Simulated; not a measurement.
# Run report: Ti2Te2P, geometry relaxation

Ti2Te2P (R-3m, 5 atoms in the cell), computed with DFT PBEsol, scalar-relativistic, plane waves, PAW, no spin polarisation.

The structure derives from a Materials Project entry. Figures and captions count atoms from 1; the log counts them from 0 in places.

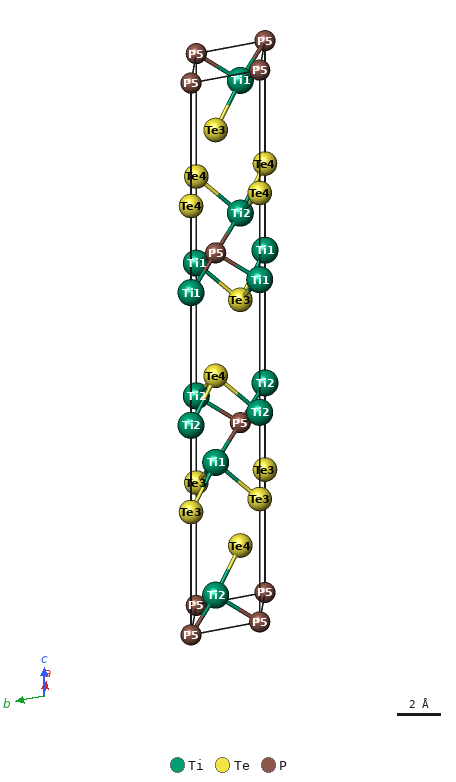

Figure 1. The input geometry (ball-and-stick view of the cell 3 times as large as that of the calculation, set on its symmetry axes, seen at an oblique angle; atoms are numbered from 1 in the order of the input). Near neighbours in the crystal (not all of them lie inside the picture): Ti has 3 P at 2.45 Å and 3 Te at 2.75 Å; Te has 3 Ti at 2.75 Å; P has 6 Ti at 2.45 Å.

## The input
```yaml
crystal:
  lattice:
    - [1.7987114515, 1.0384865407, 9.3864492181]
    - [-1.7987114515, 1.0384865407, 9.3864492181]
    - [0.0, -2.0769730814, 9.3864492181]
  atoms:
    - { symbol: Ti, position: [0.6202554339, 0.6202554339, 0.6202554339] }
    - { symbol: Ti, position: [0.3797445661, 0.3797445661, 0.3797445661] }
    - { symbol: Te, position: [0.2226697343, 0.2226697343, 0.2226697343] }
    - { symbol: Te, position: [0.7773302657, 0.7773302657, 0.7773302657] }
    - { symbol: P, position: [0.0, 0.0, 0.0] }
basis:
  ecutwfc: 420
kpoints:
  mp_grid: { grid: [12, 12, 12] }
hamiltonian:
  xc: pbesol
scf:
  occupations: { method: gaussian, width: 0.1 }
output:
  forces: true
  stress: true
  eigenvalues: true
  write_density: true
  write_potential: true
  elf: true
  volumetric_format: npy
relax:
  adjacent_minimum: "off"
  f_tol: 0.005
  max_steps: 80
  cell: { stress_tol: 0.05 }
```

Launch command:
```bash
dft run input.yaml --threads 2 --pin off --max-ram 5120MiB --backend cpu --events-out ev --progress --plain --runs-dir out
```

## Log
```
basis.fft_grid_basis auto: the FFT boxes are laid along the combinations [[1, -1, 0], [0, 1, 0], [0, -1, 1]] of the cell's own vectors, 3.597, 9.613 and 3.597 Å long. The dense box has 25×72×25 points. Along the cell's own vectors, as sized, it would have 72×72×72, 8.29 times as many. Of the 12 symmetry operations that the crystal satisfies within crystal.symmetry.tolerance (time reversal apart; of a slab, those that keep its plane) the dense box along the cell's own vectors carries 12, and the one as laid loses 8 of those. basis.fft_grid_basis: typed keeps the cell's own vectors: state it where this run's energies or levels are differenced outside the engine with another run's, or held beside a run that keeps those vectors. Those combinations have planes normal to reciprocal vector 3, as the cell's own vectors have. Each planar average written beside output.write_density, output.write_potential has a row for each plane of the box: 25. The volumetric files lie along those combinations, not along the cell's own vectors: a cube or XSF file states them, and fields.json those of NumPy files.
Engine: dft, x86_64-unknown-linux-gnu
Pseudopotentials: kind: paw
Pseudopotential: Ti, paw, valence charge 12, recommended cutoff 420 eV (normal), Ti.paw
Pseudopotential: Te, paw, valence charge 16, recommended cutoff 420 eV (normal), Te.paw
Pseudopotential: P, paw, valence charge 5, recommended cutoff 420 eV (normal), P.paw
Functional definition: PBEsol
  exchange = pbesol_x
  correlation = pbesol_c
Crystal: 5 atoms, lattice volume = 105.200 Å³
Basis set: ecut = 420 eV, 2005 PW (Γ), FFT grids on a1−a2, a2, −a2+a3, exchange–correlation on 50×144×50 points (8 copies of the dense FFT grid, shifted against one another)
Bands: 37, of which v1, the nominal top of the filled ones, is band 31 counted from 1 (30 counted from 0)
Symmetry: 12 space group operations
Space group: R-3m (ITA 166), of the structure as read, at distance tolerance 4.7e-5 Å
k-points: 189 of 1728
Non-local potential: Ti, projectors of the file, l = 0: 3, l = 1: 2, l = 2: 3, l = 3: 1
Non-local potential: Te, projectors of the file, l = 0: 2, l = 1: 2, l = 2: 2, l = 3: 2
Non-local potential: P, projectors of the file, l = 0: 2, l = 1: 2, l = 2: 2
PAW form: soft (Blöchl's): semilocal exchange-correlation on the pseudo side does not see the compensation charge
PAW frozen core: Ti, regenerated for the run's functional, and the local potential with it (the file was generated under x = pbe(κ = 0.804, μ = 0.2195149727645171), c = pbe(β = 0.06672455060314922))
PAW frozen core: Te, regenerated for the run's functional, and the local potential with it (the file was generated under x = pbe(κ = 0.804, μ = 0.2195149727645171), c = pbe(β = 0.06672455060314922))
PAW frozen core: P, regenerated for the run's functional, and the local potential with it (the file was generated under x = pbe(κ = 0.804, μ = 0.2195149727645171), c = pbe(β = 0.06672455060314922))
PAW one-centre angular grid: Ti, 590 points (default); XC on 64 Gauss nodes
PAW one-centre angular grid: Te, 590 points (default); XC on 64 Gauss nodes
PAW one-centre angular grid: P, 110 points (default); XC on 64 Gauss nodes
Initial density: superposition of atomic densities (neutral atoms: chi_scale 0, normalization atom), corrected by the library's trained network
Initial wavefunctions: pseudopotential atomic-orbital guess
Functional: x = pbesol(κ = 0.804, μ = 0.12345679012345678), c = pbesol(β = 0.046)
SCF iter   1: F=—  HF=-19495.711031 eV  |F-HF|=—  |Δ(HF+E_count)|=         —  Δρ=4.59e-3  dr2=2.68e-2  ethr=1.77e-3  ⟨swp⟩=7.6  Hψ=29804  notcnv=0
preconditioner: auto → Kerker (q_TF=auto, 2.491 Å⁻¹)  [metal: Δε(μ)=0.005 eV  Ē_g=6.257 eV  σ=0.100 eV  W_gap=0.03  n_scr=30 (ndim 8)  ℏωp=18.1 eV  f_vac=0.006  D(μ)=2.32/eV (n_scr^D=4)]
SCF iter   2: F=—  HF=-19495.703809 eV  |F-HF|=—  |Δ(HF+E_count)|=   7.22e-3  Δρ=2.41e-3  dr2=9.20e-3  ethr=4.39e-5  ⟨swp⟩=2.0  Hψ=9909  notcnv=0  defer=47
SCF iter   3: F=—  HF=-19495.701344 eV  |F-HF|=—  |Δ(HF+E_count)|=   2.47e-3  Δρ=4.65e-4  dr2=7.83e-4  ethr=1.51e-5  ⟨swp⟩=2.0  Hψ=8828  notcnv=0  defer=47
SCF iter   4: F=—  HF=-19495.701158 eV  |F-HF|=—  |Δ(HF+E_count)|=   1.86e-4  Δρ=1.63e-4  dr2=1.44e-4  ethr=1.28e-6  ⟨swp⟩=2.0  Hψ=8738  notcnv=0  defer=47
SCF iter   5: F=—  HF=-19495.701139 eV  |F-HF|=—  |Δ(HF+E_count)|=   1.88e-5  Δρ=7.28e-5  dr2=2.62e-5  ethr=2.36e-7  ⟨swp⟩=2.0  Hψ=7965  notcnv=0  defer=47
SCF iter   6: F=—  HF=-19495.701145 eV  |F-HF|=—  |Δ(HF+E_count)|=   6.16e-6  Δρ=2.32e-5  dr2=2.37e-6  ethr=4.30e-8  ⟨swp⟩=2.0  Hψ=8604  notcnv=0  defer=47
SCF iter   7: F=—  HF=-19495.701145 eV  |F-HF|=—  |Δ(HF+E_count)|=   4.73e-8  Δρ=9.54e-6  dr2=3.58e-7  ethr=3.88e-9  ⟨swp⟩=2.0  Hψ=8648  notcnv=0  defer=47
SCF iter   8: F=-19495.701145 eV  HF=-19495.701145 eV  |F-HF|=3.48e-8  |Δ(HF+E_count)|=   4.93e-9  Δρ=2.84e-6  dr2=4.34e-8  ethr=1.64e-10  ⟨swp⟩=14.1  Hψ=48067  notcnv=0
SCF 1 converged in 8 iterations: F = -19495.701145 eV  dr2 = 4.34e-8
  greatest PAW one-centre occupation: 0.999 electrons in one spin orbital (limit 2), on the Ti atom at site 1 (counted from 0), in its partial waves of l = 0
relax step   1: F+E_penalty+E_count = -19495.70114489 eV  Δ(F+E_penalty+E_count) = +0.000e0 eV  max|allowed force component| = 1.067e-4 eV/Å  Δτ_max = 0.0000 Å  P = -0.002 GPa  Ω = 105.200 Å³  (8 SCF iters, dr2 threshold 1.00e-7 eV, accepted)
Initial density: handed on by an earlier stage of this run
Initial wavefunctions: pseudopotential atomic-orbital guess (no wavefunctions were taken with the density)
iter 1 solved again at ethr=1.82e-7 eV; its pass at ethr=3.10e-3 eV (dr2=1.11e-4 eV) is discarded
SCF iter   1: F=—  HF=-19495.701138 eV  |F-HF|=—  |Δ(HF+E_count)|=         —  Δρ=3.04e-6  dr2=2.86e-8  ethr=1.82e-7  ⟨swp⟩=4.0  Hψ=47765  notcnv=0
eigensolver tolerance schedule: the retry pair's looser diagonalisation over-reported the residual by 3866.38 of it (diagonalisation noise at 0.29 of the residual, at the tolerance the schedule requests for it); recorded, not acted on — ethr = c·dr2/N_el stays at c = 1.0e-1
preconditioner: auto → Kerker (q_TF=auto, 2.491 Å⁻¹)  [metal: Δε(μ)=0.005 eV  Ē_g=6.239 eV  σ=0.100 eV  W_gap=0.03  n_scr=30 (ndim 8)  ℏωp=18.1 eV  f_vac=0.006  D(μ)=2.36/eV (n_scr^D=6)]
SCF iter   2: F=—  HF=-19495.701145 eV  |F-HF|=—  |Δ(HF+E_count)|=   7.27e-6  Δρ=1.88e-6  dr2=2.46e-8  ethr=4.69e-11  ⟨swp⟩=3.2  Hψ=14609  notcnv=0
SCF iter   3: F=—  HF=-19495.701145 eV  |F-HF|=—  |Δ(HF+E_count)|=  6.91e-11  Δρ=1.21e-6  dr2=9.76e-9  ethr=4.03e-11  ⟨swp⟩=1.0  Hψ=6993  notcnv=0
SCF iter   4: F=—  HF=-19495.701145 eV  |F-HF|=—  |Δ(HF+E_count)|=  1.02e-10  Δρ=3.32e-7  dr2=5.62e-10  ethr=1.60e-11  ⟨swp⟩=2.0  Hψ=8540  notcnv=0
iter 5 did not close the SCF: its close was put off for the readings that it lacked (scf_convergence_deferred on its scf_iter line)
SCF iter   5: F=-19495.701145 eV  HF=-19495.701145 eV  |F-HF|=1.09e-11  |Δ(HF+E_count)|=  7.28e-12  Δρ=1.37e-7  dr2=4.05e-11  ethr=1.00e-12  ⟨swp⟩=2.0  Hψ=8485  notcnv=0
SCF iter   6: F=-19495.701145 eV  HF=-19495.701145 eV  |F-HF|=1.09e-11  |Δ(HF+E_count)|=  3.64e-12  Δρ=4.06e-8  dr2=5.79e-12  ethr=1.00e-12  ⟨swp⟩=6.6  Hψ=33051  notcnv=0
SCF 2 converged in 6 iterations: F = -19495.701145 eV  dr2 = 5.79e-12
relax step   2: F+E_penalty+E_count = -19495.70114492 eV  Δ(F+E_penalty+E_count) = -3.320e-8 eV  max|allowed force component| = 1.503e-4 eV/Å  Δτ_max = 0.0000 Å  P = -0.002 GPa  Ω = 105.200 Å³  stress off target by 2.16e-3 GPa  SCF on the basis re-selected at this cell (its energy is not comparable with the rows above)  (6 SCF iters)
```

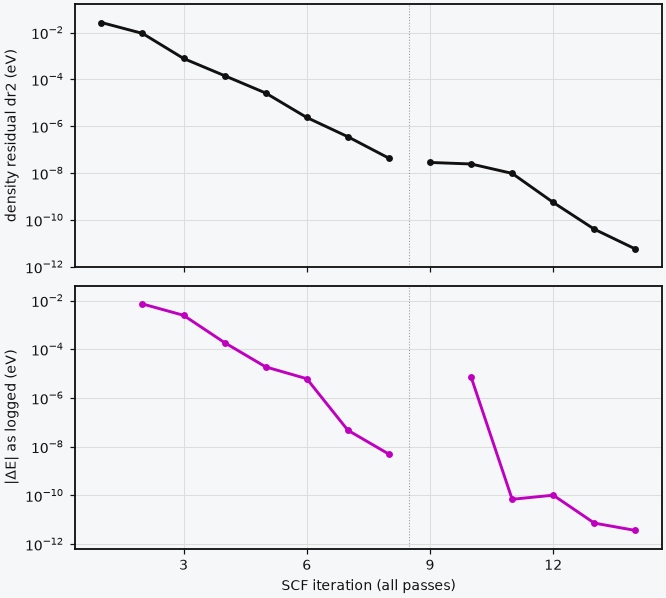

Figure 2. Convergence of the self-consistent field: density residual dr2 and size of the energy change against the SCF iteration. The dotted lines part the SCF passes of the relaxation: geometry steps, rejected trials and re-solves on a re-selected basis. The passes take 8 and 6 iterations.

```
basis re-selected at this cell: Δ(F+E_penalty+E_count) = -3.320e-8 eV, ΔP = +0.000 GPa vs the last step (what re-selecting the basis moved, of the pressure what is left beyond the Pulay correction that the steps carried, after the strain that the cell walked since its last selection, with what the two solves' SCF thresholds leave and, on support functions, any second-order correction that the steps lacked; it is no measure of the basis error at this ecutwfc). This SCF's stress stands 2.16e-3 GPa from its target on what of the cell is left free (relax.cell.stress_tol is 5.00e-2 GPa) and its largest allowed force component is 1.50e-4 eV/Å (relax.f_tol is 5.00e-3 eV/Å): within both
SCF converged after 6 iterations
Free energy (F): -19495.701145 eV
Harris-Foulkes:  -19495.701145 eV  (|F-HF|=1.09e-11)
Internal energy: -19495.689368 eV  (E = F + TS)
E sigma→0 (E₀):  -19495.695257 eV
Entropy (-TS):   -0.011776 eV (-2.355 meV/atom)
Fermi energy:    11.571089 eV
--- Per-component energies (eV) ---
  E_band       = -764.113799
  E_kinetic    = 983.187499
  E_local      = -4216.068546  (includes V_loc(G=0)·N_el)
  E_nonlocal   = -562.498092
  E_hartree    = 2329.512439
  E_xc         = -505.565149
  E_vxc        = -517.894818  (∫ρ·V_xc dr)
  E_paw        = -11769.173213  (= ΣΔE_a)
  E_vpaw       = -1109.864460  (= ΣTr[D̂ρ^β])
  E_aug_tail   = -0.000181  (compensation charges beyond the density's cutoff)
  E_ewald      = -5756.158621
  E_core_change = 1.074495  (= ΣΔE_core)
  E_smearing   = -0.011776  (= −TS)
  E_closure    = 0.000000  (closes the sum)
  Σ components = -19495.701145   (vs F -19495.701145, Δ=0.00e0)
--- Forces (eV/Å), atoms counted from 1 ---
  atom   1  Ti     0.00000000    -0.00000000    -0.00015033
  atom   2  Ti     0.00000000     0.00000000     0.00015033
  atom   3  Te     0.00000000     0.00000000    -0.00006314
  atom   4  Te     0.00000000    -0.00000000     0.00006314
  atom   5  P     -0.00000000     0.00000000     0.00000000
  max |Σ_I F_I| component: 2.71e-20 eV/Å
--- Stress (GPa, compression-positive) ---
       -0.001959       0.000000       0.000000
        0.000000      -0.001959      -0.000000
        0.000000       0.000000      -0.002160
  P = ⅓ Tr σ = -0.0020 GPa (-0.020 kbar)
--- Band table (eV; the first three rows and the last of 189) ---
  k-point 0: bands = ["-45.2562", "-45.2436", "-24.8418", "-24.8418", "-24.8410", "-24.8410", "-24.8083", "-24.8083", "-24.8065", "-24.8065", "-24.7976", "-24.7959", "-21.6827", "-21.6261", "-21.6261", "-21.6089", "-21.6089", "-21.5809", "-1.1551", "-0.2287", "0.4258", "6.5694", "7.5421", "8.7498", "8.7498", "10.8734", "10.8734", "11.5014", "11.5014", "11.6555", "11.8234", "12.7531", "12.7531", "13.1866", "13.1866", "13.7348", "14.2058"]
  k-point 1: bands = ["-45.2556", "-45.2434", "-24.8418", "-24.8411", "-24.8407", "-24.8399", "-24.8087", "-24.8084", "-24.8070", "-24.8065", "-24.7970", "-24.7954", "-21.6805", "-21.6330", "-21.6279", "-21.6136", "-21.6095", "-21.5795", "-1.0606", "-0.1558", "0.4796", "6.6452", "7.5049", "8.7212", "8.7574", "10.5041", "10.8910", "11.2338", "11.3799", "11.5879", "11.8265", "12.6377", "12.6441", "13.0048", "13.2898", "13.8956", "14.0149"]
  k-point 2: bands = ["-45.2539", "-45.2428", "-24.8421", "-24.8413", "-24.8379", "-24.8370", "-24.8100", "-24.8089", "-24.8083", "-24.8067", "-24.7953", "-24.7940", "-21.6760", "-21.6502", "-21.6328", "-21.6251", "-21.6112", "-21.5774", "-0.7840", "0.0523", "0.6332", "6.8390", "7.3765", "8.6870", "8.7674", "9.7417", "10.4377", "10.8876", "11.1364", "11.1634", "11.5586", "12.4449", "12.4607", "12.9997", "13.5196", "13.8081", "14.1908"]
  k-point 188: bands = ["-45.2562", "-45.2436", "-24.8418", "-24.8418", "-24.8410", "-24.8410", "-24.8083", "-24.8083", "-24.8065", "-24.8065", "-24.7976", "-24.7959", "-21.6827", "-21.6261", "-21.6261", "-21.6089", "-21.6089", "-21.5809", "-0.8508", "-0.8091", "0.7909", "5.7640", "8.7449", "8.7449", "9.4858", "9.7850", "10.9187", "10.9187", "11.4998", "11.4998", "12.2039", "12.7326", "12.7326", "12.9944", "12.9944", "13.7190", "14.4898"]
--- Relaxed structure (1 steps of the walk, 1 accepted, 1 SCFs on fresh bases) ---
  F+E_penalty+E_count = -19495.70114492 eV   max|allowed force component| = 1.503e-4 eV/Å   (the final SCF, on the basis selected at the relaxed cell)
  cell:  # Å, volume = 105.1998 Å³
    - [1.798711451484422, 1.0384865407089938, 9.3864492181]
    - [-1.798711451484422, 1.0384865407089938, 9.3864492181]
    - [0.0, -2.0769730814179876, 9.3864492181]
  atoms:
    - { symbol: Ti, position: [0.6202554339, 0.6202554339, 0.6202554339] }
    - { symbol: Ti, position: [0.37974456610000007, 0.37974456610000007, 0.37974456610000007] }
    - { symbol: Te, position: [0.22266973430000003, 0.22266973430000003, 0.22266973430000003] }
    - { symbol: Te, position: [0.7773302657000001, 0.7773302657000001, 0.7773302657000001] }
    - { symbol: P, position: [0.0, 0.0, 0.0] }
```

## Trajectory as extended XYZ (Å, eV, eV/Å), 2 frames, from step=1 to step=2
```
5
Lattice="1.7987 1.0385 9.3864 -1.7987 1.0385 9.3864 0.0000 -2.0770 9.3864" Properties=species:S:1:pos:R:3:forces:R:3 step=1 energy=-19495.70114 pressure_GPa=-0.00
Ti    0.0000    0.0000   17.4660    0.0000   0.0000   0.0000
Ti    0.0000    0.0000   10.6934    0.0000   0.0000   0.0000
Te    0.0000    0.0000    6.2702    0.0000   0.0000  -0.0001
Te    0.0000    0.0000   21.8891    0.0000   0.0000   0.0001
P     0.0000    0.0000    0.0000    0.0000   0.0000   0.0000
5
Lattice="1.7987 1.0385 9.3864 -1.7987 1.0385 9.3864 0.0000 -2.0770 9.3864" Properties=species:S:1:pos:R:3:forces:R:3 step=2 energy=-19495.70114 pressure_GPa=-0.00
Ti    0.0000    0.0000   17.4660    0.0000   0.0000  -0.0001
Ti    0.0000    0.0000   10.6934    0.0000   0.0000   0.0001
Te    0.0000    0.0000    6.2702    0.0000   0.0000  -0.0001
Te    0.0000    0.0000   21.8891    0.0000   0.0000   0.0001
P     0.0000    0.0000    0.0000    0.0000   0.0000   0.0000
```

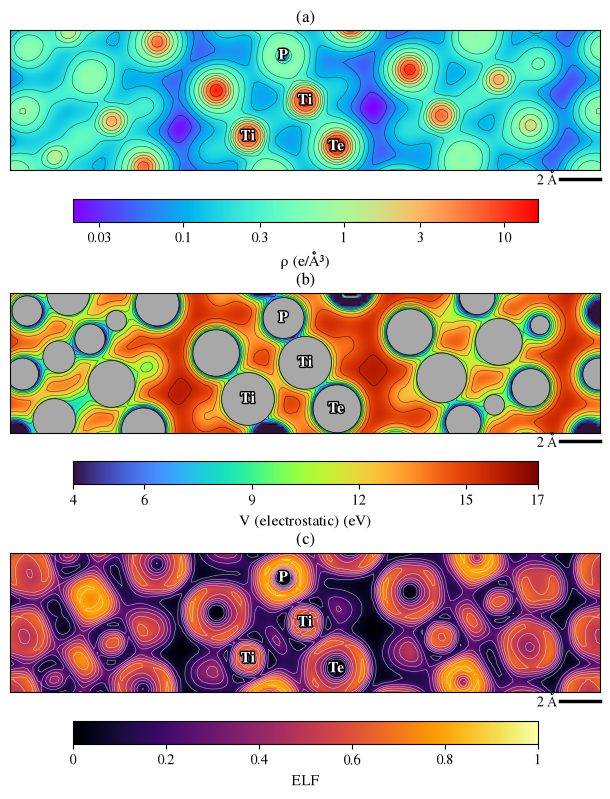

Figure 3. (a) valence electron density; (b) electrostatic potential energy of an electron; (c) electron localisation function on the (111) plane of the conventional cell. Grey discs, where drawn, cover atomic cores. Atoms in the plane: Ti, Te and P. Ti–P (2.45 Å): the density is about 0.41 e/Å³ at the midpoint; the ELF is about 0.40 at the midpoint (no shared pair; the contact is polar). Ti–Te (2.75 Å): the density is about 0.36 e/Å³ at the midpoint; the ELF is about 0.60 at the midpoint; no shared pair; the contact is polar. Away from the nuclei the density in this plane falls to 0.02 e/Å³ at its lowest. The strong features right at Ti lie inside the PAW spheres (semicore, d or f shells) and say nothing about bonding. Outside the cores the potential energy rises away from the atoms and is highest about 2.4 Å from the nearest atoms; outside the discs it spans about 11 eV, and its zero is arbitrary. The fields are those of the smooth PAW valence density.

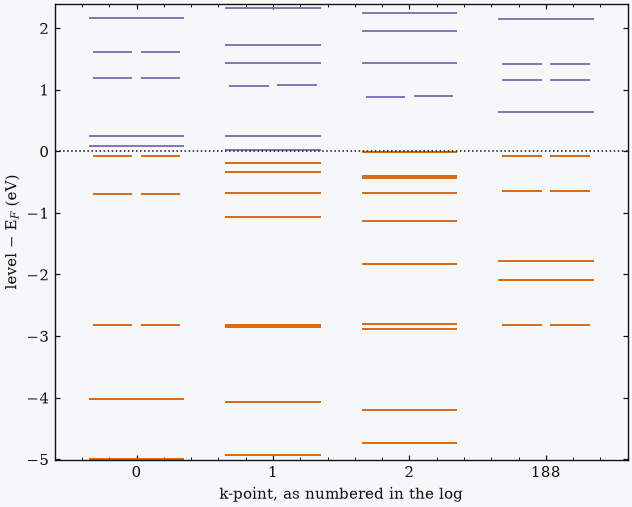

Figure 4. Kohn–Sham levels near the Fermi level (dotted) at the few k-points that the log prints; levels within 0.02 eV of each other stand side by side. The system is metallic on the full mesh.

## Key numbers

| quantity | value |
| --- | --- |
| outcome | converged |
| space group (tolerance 0.01 Å) | R-3m (166) |
| electrons treated | 61 |
| free energy | −19495.7011 eV |
| Fermi energy | 11.571 eV |
| gap on the k-point mesh | none (metallic) |
| pressure | 0.00 GPa |
| final volume | 105.20 Å³ |
| largest force (length of the vector) at the end | under 0.001 eV/Å |
| final cell | a = 9.613 Å, b = 9.613 Å, c = 9.613 Å, α = 21.57°, β = 21.57°, γ = 21.57° |
| hardware | 2 threads of Intel Xeon (Sapphire Rapids), 64 GiB of memory available, shared host |
| wall time | 35 s (CPU time 68 s) |
| peak memory | 0.84 GiB |
